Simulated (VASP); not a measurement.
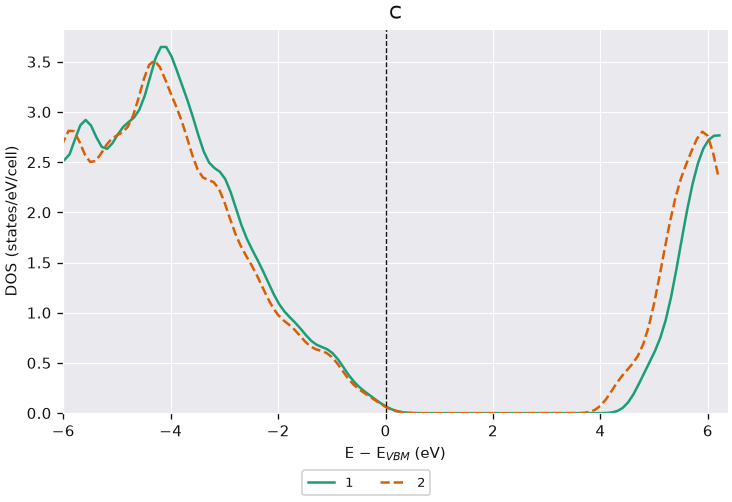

Total densities of states of C, space group P6_3/mmc, 8 atoms in the cell (a = 2.522 Å, c = 8.237 Å (hexagonal axes)), by two methods on the same cell. The DOS curves are built from the levels of the k mesh with Gaussians 0.55 eV wide, which also blur the band edges; ripples of that width can come from the mesh. Each is counted from its own valence-band top.

Which curve is which? The methods: revTPSS, BLYP.

Answer. 1 is BLYP; 2 is revTPSS. BLYP gives a gap of 4.75 eV and revTPSS gives a gap of 4.27 eV.

Settings. BLYP: VASP PAW PBE potentials, release 64 (C), no spin polarisation, no spin-orbit coupling, 12×12×4 k mesh, 520 eV cutoff, Fermi-Dirac smearing of 0.05 eV (VASP 6.6.1). revTPSS: VASP PAW PBE potentials, release 64 (C), no spin polarisation, no spin-orbit coupling, 12×12×4 k mesh, 520 eV cutoff, Fermi-Dirac smearing of 0.05 eV (VASP 6.6.1).

Gaps are the smallest over all k points computed. The PAW data sets were made with another functional. LDA, GGA and most meta-GGA functionals understate gaps. This is a hexagonal form of diamond, not graphite.

Wall times with 8 atoms in the input: BLYP band structure, 1.7 min on one MPI rank of Intel Xeon Platinum 8488C (Sapphire Rapids); revTPSS band structure, 3.8 min on one MPI rank of Intel Xeon Platinum 8559C (Emerald Rapids). Launch command: `mpirun -np 1 vasp_std > vasp.out`. Each time covers all that its run computed. The hosts were shared with other jobs.
